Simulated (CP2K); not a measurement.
# Energy of MgO along an even scaling of the cell

System: MgO (2 atoms in the cell).
Method: Kohn-Sham DFT of a periodic cell, PBE, GTH-PBE with UZH-TZVP basis, no spin polarisation (CP2K 2026.2).

The 6 runs differ only in the geometry, by an even scaling of the cell at fixed fractional positions. The structure derives from a Materials Project entry.

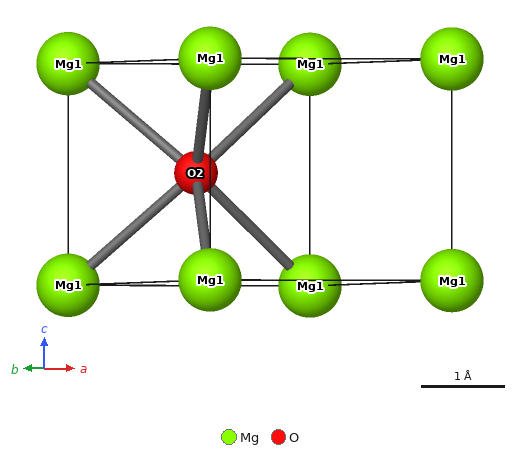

Figure 1. The structure of run 4 (ball-and-stick view of the cell of the calculation, seen at an oblique angle; atoms are numbered from 1 in the order of the input).

### Input of run 4
```
&GLOBAL
  PROJECT mgo_eos
  RUN_TYPE ENERGY_FORCE
  PRINT_LEVEL LOW
&END GLOBAL
&FORCE_EVAL
  METHOD QS
  STRESS_TENSOR ANALYTICAL
  &DFT
    BASIS_SET_FILE_NAME BASIS_MOLOPT_UZH
    POTENTIAL_FILE_NAME POTENTIAL_UZH
    WFN_RESTART_FILE_NAME previous-RESTART.kp
    &MGRID
      CUTOFF 1400
      REL_CUTOFF 60
      NGRIDS 5
    &END MGRID
    &QS
      METHOD GPW
      EPS_DEFAULT 1.0E-10
    &END QS
    &KPOINTS
      SCHEME MONKHORST-PACK 10 10 10
      GAMMA_CENTERED T
      SYMMETRY T
      SYMMETRY_BACKEND SPGLIB
    &END KPOINTS
    &SCF
      SCF_GUESS RESTART
      EPS_SCF 1.0E-6
      MAX_SCF 100
      ADDED_MOS 10
      CHOLESKY OFF
      EPS_EIGVAL 1.0E-7
      &DIAGONALIZATION ON
        ALGORITHM STANDARD
      &END DIAGONALIZATION
      &MIXING ON
        METHOD BROYDEN_MIXING
        ALPHA 0.4
        BETA 1.5
        NBUFFER 8
      &END MIXING
      &SMEAR ON
        METHOD FERMI_DIRAC
        ELECTRONIC_TEMPERATURE [K] 580.226
      &END SMEAR
    &END SCF
    &XC
      &XC_FUNCTIONAL
        &GGA_X_PBE
        &END GGA_X_PBE
        &GGA_C_PBE
        &END GGA_C_PBE
      &END XC_FUNCTIONAL
    &END XC
    &PRINT
      &KPOINTS ON
      &END KPOINTS
      &MULLIKEN ON
      &END MULLIKEN
      &MO ON
        ENERGIES T
        OCCUPATION_NUMBERS T
        &EACH
          QS_SCF 0
        &END EACH
        ADD_LAST NUMERIC
      &END MO
    &END PRINT
  &END DFT
  &SUBSYS
    &CELL
      A 2.9574785625 0.0000000000 0.0000000000
      B -1.4787392813 2.5612515663 0.0000000000
      C 0.0000000000 0.0000000000 2.6974267424
      PERIODIC XYZ
    &END CELL
    &COORD
      Mg  0.0000000000 0.0000000000 0.0000000000
      O   -0.0000000002 1.7075010443 1.3487133712
    &END COORD
    &KIND Mg
      BASIS_SET TZVP-MOLOPT-PBE-GTH-q10
      POTENTIAL GTH-PBE-q10
    &END KIND
    &KIND O
      BASIS_SET TZVP-MOLOPT-PBE-GTH-q6
      POTENTIAL GTH-PBE-q6
    &END KIND
    &PRINT
      &ATOMIC_COORDINATES ON
      &END ATOMIC_COORDINATES
      &CELL ON
      &END CELL
      &SYMMETRY ON
      &END SYMMETRY
    &END PRINT
  &END SUBSYS
  &PRINT
    &FORCES ON
    &END FORCES
    &STRESS_TENSOR ON
    &END STRESS_TENSOR
  &END PRINT
&END FORCE_EVAL
```

Command:
```bash
OMP_NUM_THREADS=1 cp2k.psmp -i mgo_eos.inp -o mgo_eos.out
```

Run 5 differs from it as follows:
```diff
-      A 2.9574785625 0.0000000000 0.0000000000
-      B -1.4787392813 2.5612515663 0.0000000000
-      C 0.0000000000 0.0000000000 2.6974267424
+      A 2.9766835069 0.0000000000 0.0000000000
+      B -1.4883417534 2.5778835360 0.0000000000
+      C 0.0000000000 0.0000000000 2.7149429912
-      O   -0.0000000002 1.7075010443 1.3487133712
+      O   -0.0000000001 1.7185890241 1.3574714956
```

### Results, with one run withheld

```tsv
run	volume per atom (Å³)	free energy per atom, from the lowest run given (meV)	pressure (GPa)	gap on the mesh (eV)
1	9.415	31.40	13.30	3.50
2	9.615	17.16	9.53	3.33
3	9.816	7.41	6.13	3.16
4	10.216	0.00	0.27	2.86
5	10.417	?	?	?
6	10.617	5.51	−4.52	2.58
```

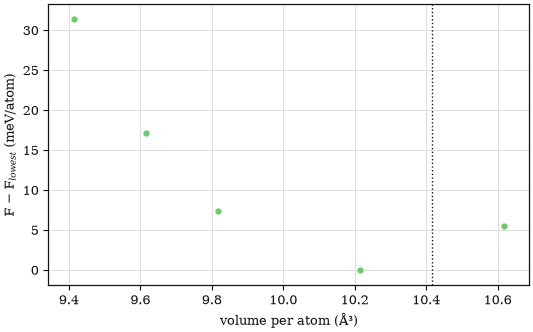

Figure 2. Free energy per atom of the runs given; the dotted line marks run 5.

Fit the runs given and predict run 5.

A cubic polynomial in V^(−2/3) (the Birch–Murnaghan form), fitted to the 5 runs given, misses them by at most 0.03 meV per atom. With x = V^(−2/3) − 0.21659 Å⁻², it reads F = 4.0569 + 1865.7 x + 2.1591e+05 x² + 5.4502e+05 x³ (meV per atom). At run 5 it gives 1.32 meV per atom, and the run itself gives 1.26. The slope of the fit gives a pressure −dF/dV of −2.26 GPa there, and the run prints −2.25 GPa. The fit has its minimum at 10.230 Å³ per atom, where V d²F/dV² gives 131 GPa. Cell shape and fractional positions are held, so this is the stiffness under even scaling; the relaxed bulk modulus wasn't computed. The gap on the mesh goes, without turning, from 3.50 eV in run 1 to 2.58 eV in run 6; run 5 has 2.72 eV. These are gaps of this functional on this mesh, which can miss the band edges; they aren't the measured gap.

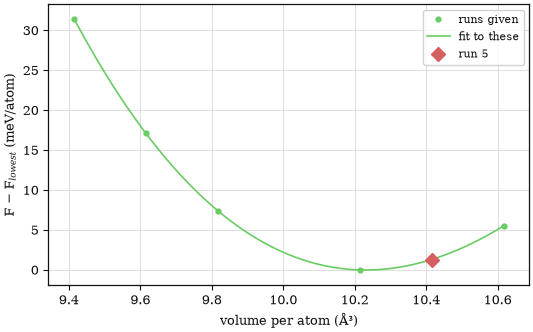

Figure 3. The fit and the withheld run.

### Some lines of the output (run 5)
```
[...]
  Total energy (extrapolated to T->0):                        -79.45645150808784
 MO| E(Fermi):            0.286804 a.u.          7.804342 eV
 MO| Band gap:            0.303199 a.u.          8.250469 eV
 MO| Band gap:            0.340106 a.u.          9.254752 eV
 MO| Band gap:            0.347844 a.u.          9.465330 eV
 MO| Band gap:            0.320446 a.u.          8.719766 eV
 MO| Band gap:            0.287770 a.u.          7.830627 eV
 MO| Band gap:            0.328610 a.u.          8.941924 eV
 MO| Band gap:            0.365109 a.u.          9.935119 eV
 MO| Band gap:            0.355834 a.u.          9.682749 eV
 MO| Band gap:            0.336711 a.u.          9.162374 eV
 MO| Band gap:            0.312805 a.u.          8.511865 eV
 MO| Band gap:            0.271592 a.u.          7.390391 eV
 MO| Band gap:            0.303843 a.u.          8.267993 eV
```

Run times: 6 timed runs behind this (PBE single point; inputs of 2 atoms) needed 29 to 33 s of wall time each (median 31 s), on one thread of Arm Neoverse V1. The hosts were shared with other jobs.
